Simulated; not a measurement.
# Calculations on SrO

## 1. Vibrations

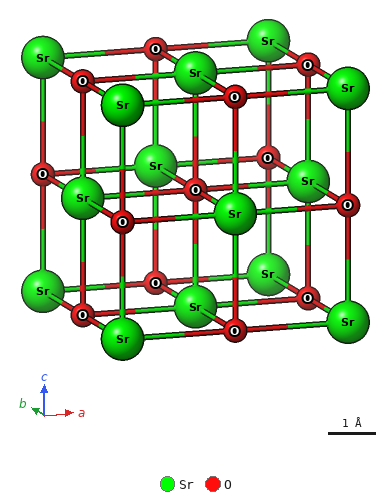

Lattice vibrations of crystalline SrO relaxed at 2 GPa, space group Fm-3m (No. 225), at the zone centre. A ball-and-stick model of the conventional cell (4 times the calculation's cell), seen slightly off an axis. Lengths and directions refer to the drawn axes.

These are results of an electronic-structure code, DFT PBE, scalar-relativistic, plane waves, PAW, not measurements.

Input
```yaml
crystal:
  lattice:
    - [0.0, 2.5781271314, 2.5781271314]
    - [2.5781271314, 0.0, 2.5781271314]
    - [2.5781271314, 2.5781271314, 0.0]
  atoms:
    - { symbol: Sr, position: [0.0, 0.0, 0.0] }
    - { symbol: O, position: [0.5, 0.5, 0.5] }
basis:
  ecutwfc: 420
kpoints:
  mp_grid: { grid: [8, 8, 8] }
hamiltonian:
  xc: pbe
scf:
  occupations: { method: fixed }
output:
  eigenvalues: true
phonons:
  method: dfpt
  dielectric: true
  rigid_motions: translations
  eigenvectors: true
```

Command:
```bash
dft run input.yaml --threads 1 --pin off --max-ram 1228MiB --backend cpu --events-out ev --progress --plain --runs-dir out
```

Frequencies are those without the non-analytic (LO–TO) term.

Question: List the optical modes.

Answer: The calculation's cell holds 2 atoms, so there are 3 optical modes, in 1 level. The optical modes span T₁u. No level is unstable.

```json
{"level": "1", "symmetry": "T₁u", "frequency (cm⁻¹)": "203", "activity": "infrared-active"}
```

The displacement patterns (one member of each degenerate set):

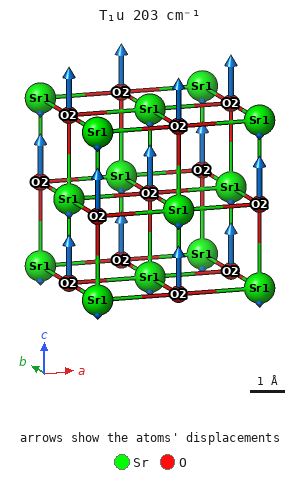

## 2. One mode

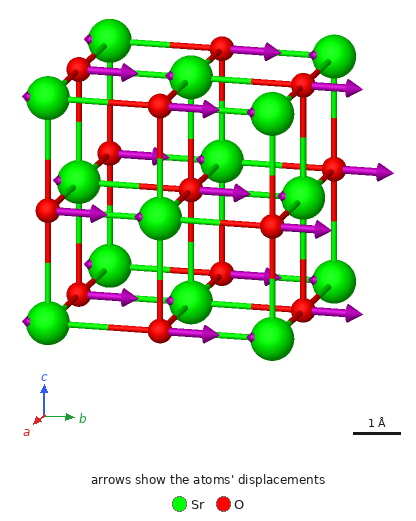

One vibrational mode of a crystal of SrO relaxed at 4 GPa at the zone centre. The purple arrows are the displacements of the atoms (eigenvector over the root of the mass), of arbitrary overall length and sign. Style: ball-and-stick. Shown: the conventional cell (4 times the calculation's cell), slightly off an axis. Lengths and directions refer to the drawn axes.

The calculation used an electronic-structure code, DFT LDA, scalar-relativistic, plane waves, PAW. Settings: plane-wave cutoff 420 eV; k-point mesh 8 × 8 × 8; occupations fixed; target pressure 4 GPa; no spin polarisation.

Frequencies are those without the non-analytic (LO–TO) term.

**What mode is this, and where does it lie in the spectrum?**

This is the T₁u mode (triply degenerate; one member of the set is drawn) at 237 cm⁻¹, the only optical level, infrared-active by symmetry. The O sublattice moves against the Sr sublattice, along b; it stretches short O–Sr bonds (2.50 Å); the kinetic energy is shared as O 85 %, Sr 15 %. Its infrared intensity is 32 (D/Å)²/amu for the set. The value is the transverse one; the longitudinal partner lies at 492 cm⁻¹.

## 3. One mode

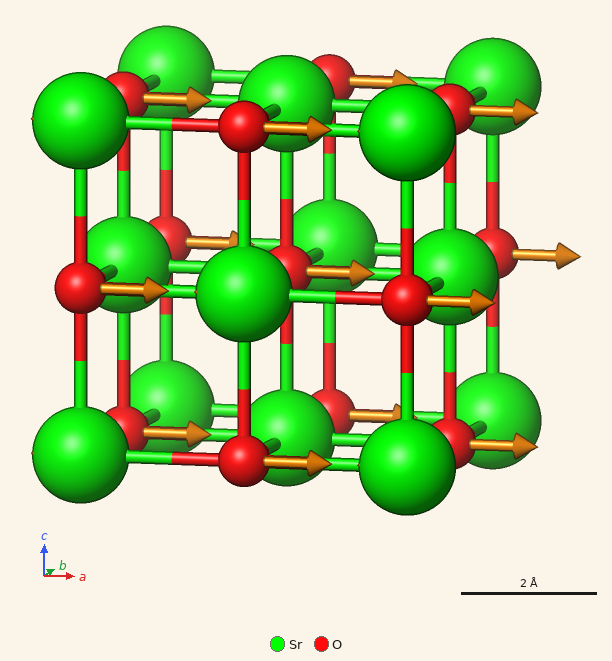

One vibrational mode of solid SrO relaxed at 6 GPa at the zone centre. Displacements are drawn as orange arrows; their common scale and sign are arbitrary. Style: ball-and-stick. Shown: the conventional cell (4 times the calculation's cell), slightly off an axis. Lengths and directions refer to the drawn axes.

Computed with DFT PBEsol, scalar-relativistic, plane waves, PAW.

Input
```yaml
crystal:
  lattice:
    - [0.0, 2.513595044, 2.513595044]
    - [2.513595044, 0.0, 2.513595044]
    - [2.513595044, 2.513595044, 0.0]
  atoms:
    - { symbol: Sr, position: [0.0, 0.0, 0.0] }
    - { symbol: O, position: [0.5, 0.5, 0.5] }
basis:
  ecutwfc: 420
kpoints:
  mp_grid: { grid: [8, 8, 8] }
hamiltonian:
  xc: pbesol
scf:
  occupations: { method: fixed }
output:
  eigenvalues: true
phonons:
  method: dfpt
  dielectric: true
  rigid_motions: translations
  eigenvectors: true
```

Run as
```bash
dft run input.yaml --threads 1 --pin off --max-ram 1228MiB --backend cpu --events-out ev --progress --plain --runs-dir out
```

Frequencies are those without the non-analytic (LO–TO) term.

Give the symmetry, activity and frequency of this mode.

This is the T₁u mode (triply degenerate; one member of the set is drawn) at 236 cm⁻¹, the only optical level, infrared-active by symmetry. The O sublattice moves against the Sr sublattice, along a; it stretches short O–Sr bonds (2.51 Å); the kinetic energy is shared as O 85 %, Sr 15 %. Its infrared intensity is 32 (D/Å)²/amu for the set. The value is the transverse one; the longitudinal partner lies at 488 cm⁻¹.

## 4. Softest mode

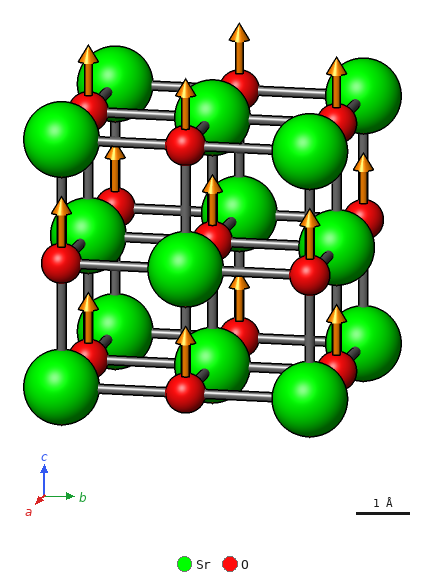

The lowest optical mode of crystalline SrO relaxed at 25 GPa, space group Fm-3m (No. 225), at the zone centre. The orange arrows give the relative displacements of the atoms. The picture is a ball-and-stick view of the conventional cell (4 times the calculation's cell), seen slightly off an axis. Lengths and directions refer to the drawn axes.

Theory: DFT LDA, scalar-relativistic, plane waves, PAW.

Input file:
```yaml
crystal:
  lattice:
    - [0.0, 2.3966324081, 2.3966324081]
    - [2.3966324081, 0.0, 2.3966324081]
    - [2.3966324081, 2.3966324081, 0.0]
  atoms:
    - { symbol: Sr, position: [0.0, 0.0, 0.0] }
    - { symbol: O, position: [0.5, 0.5, 0.5] }
basis:
  ecutwfc: 420
kpoints:
  mp_grid: { grid: [8, 8, 8] }
hamiltonian:
  xc: lda
scf:
  occupations: { method: fixed }
output:
  eigenvalues: true
phonons:
  method: dfpt
  dielectric: true
  rigid_motions: translations
  eigenvectors: true
```

Command:
```bash
dft run input.yaml --threads 1 --pin off --max-ram 1228MiB --backend cpu --events-out ev --progress --plain --runs-dir out
```

Frequencies are those without the non-analytic (LO–TO) term.

Question: Is the structure stable against all modes at this point?

Answer: Yes: this softest mode has a real frequency, and so have all others here. That speaks for this wave vector alone: the rest of the zone isn't judged here. This is the T₁u mode (triply degenerate; one member of the set is drawn) at 310 cm⁻¹, the only optical level, infrared-active by symmetry. The O sublattice moves against the Sr sublattice, along c; it stretches short O–Sr bonds (2.40 Å); the kinetic energy is shared as O 85 %, Sr 15 %. Its infrared intensity is 35 (D/Å)²/amu for the set. The value is the transverse one; the longitudinal partner lies at 566 cm⁻¹.

Wall time of the runs: LDA phonon run (2 runs), 37 to 39 s each; PBEsol phonon run, 42 s; PBE phonon run, 48 s. They ran on one thread of Arm Neoverse N1. Each time covers all that its run computed. The hosts were shared, so the times are rough. The program was a development build.
